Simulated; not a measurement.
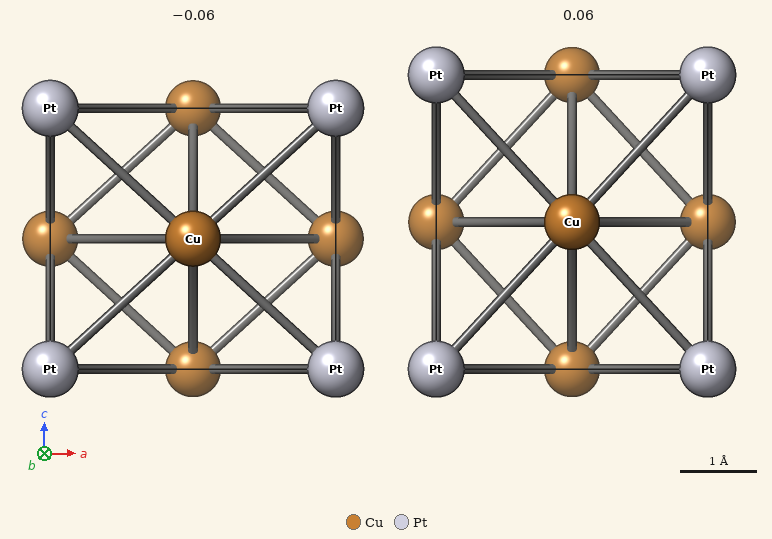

Crystalline Cu3Pt (set up in Pm-3m), under uniaxial strain along c (a, b relaxed, atoms fixed by symmetry), with energies (extrapolated to zero smearing) counted from the relaxed crystal, which is the row at zero. The picture shows the first and the last member. A ball-and-stick model of the cell of the calculation, seen along the b axis.

Computed with an electronic-structure code: DFT PBEsol, scalar-relativistic, plane waves, PAW. Set-up: plane-wave cutoff 420 eV; k-point mesh 14 × 14 × 14; occupations gaussian; smearing width 0.1 eV; no spin polarisation; force threshold 0.008 eV/Å.

| strain | energy (meV/atom) | a (Å) | c (Å) |
| --- | --- | --- | --- |
| −0.06 | 11.86 | 3.771 | 3.447 |
| −0.04 | 5.67 | 3.734 | 3.520 |
| −0.02 | 1.49 | 3.699 | 3.593 |
| 0.0 | 0.00 | 3.666 | 3.666 |
| 0.02 | ? | ? | ? |
| 0.04 | 6.26 | 3.611 | 3.813 |
| 0.06 | 14.68 | 3.587 | 3.886 |

Q: Estimate the missing row from the others, and compare with the calculation.

A: A parabola through three neighbouring rows (0.0, 0.04, 0.06) gives, with Lagrange weights, (0.3333)(0.00) + (1.0000)(6.26) + (−0.3333)(14.68) = 1.37 meV/atom. The calculation gives 1.55 meV/atom (a = 3.638 Å, c = 3.740 Å). The estimate is 0.18 meV/atom too low. From the first member to the last: Cu–Pt 2.667 → 2.536 Å, Cu–Cu 2.667 → 2.536 Å, Cu–Pt 2.554 → 2.644 Å.

The whole series:

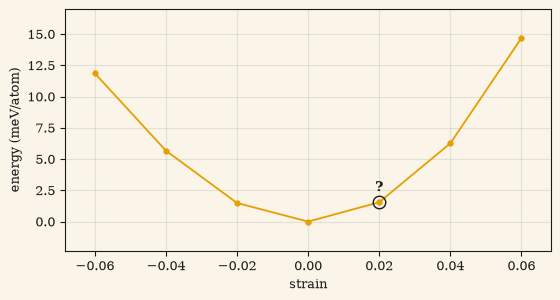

Whether another phase lies lower wasn't checked.

Wall time of the runs with 4 atoms in the input, where recorded: PBEsol single point, 16 s on one thread of Arm Neoverse V1; PBEsol cell relaxation (6 runs), 2.1 to 3.5 min each on one thread of Arm Neoverse V2. Launch command: `dft run input.yaml --threads 1 --pin off --max-ram 2560MiB --backend cpu --events-out ev --progress --plain --runs-dir out`. This isn't a like-for-like benchmark. The hosts were shared, and the program was a development build.
